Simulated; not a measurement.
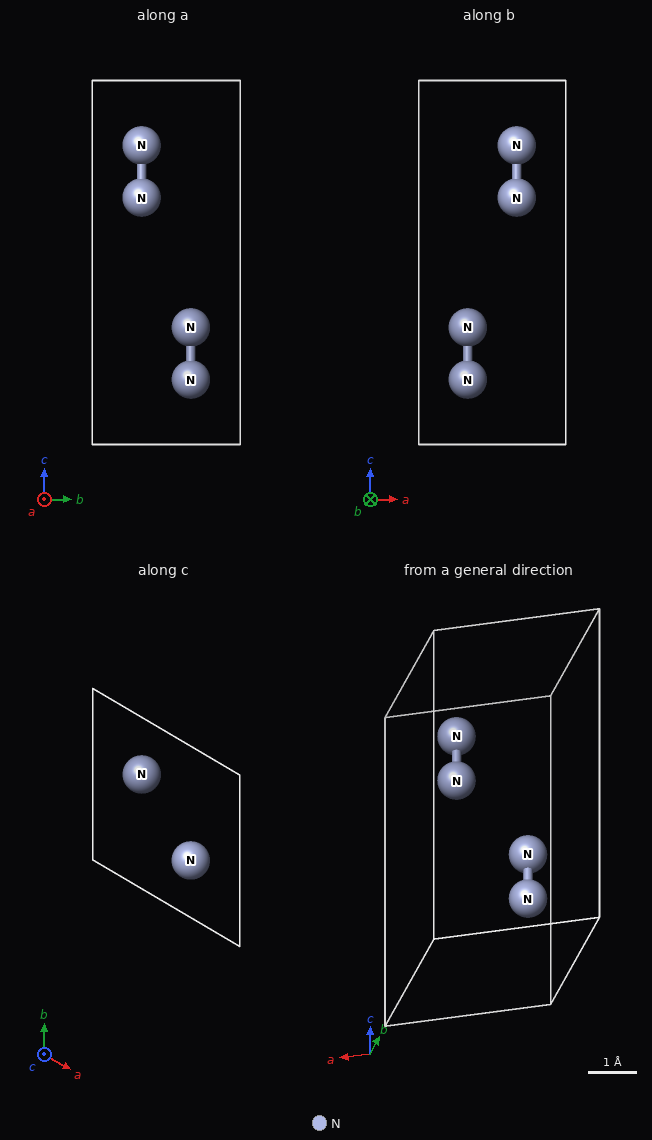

Shown here is a ball-and-stick view of the crystal, taken along the a axis, along the b axis, along the c axis and from a general direction. One unit cell is framed, with atoms on its boundary repeated.

The lattice constants are a = 3.58 Å, b = 3.60 Å, c = 7.64 Å, α = 90.00°, β = 90.00°, γ = 120.50°.

Contacts drawn as bonds: N–N up to 1.65 Å (cut-off distances).

> How many atoms count towards one cell?

4 (nitrogen), counting shared atoms by their share.

> What is N bonded to?

One N at about 1.1 Å.

> Describe the bonded network.

The bonds build separate N2 groups.

Origin of the cell: a structure listed in the Materials Project. The cell was then strained or its atoms displaced on purpose. A calculation with the program used it as input.

At this level of theory the cell isn't at rest (force components up to 1.2 eV/Å), so its distances can differ from those at equilibrium, the more so the softer the solid.

The PBE single point behind this (4 atoms in its input) took 6.6 s of wall time on 4 threads of Intel Xeon at 2.7 GHz, with a peak memory of 0.54 GiB. The host was shared with other jobs. The program was a development build.
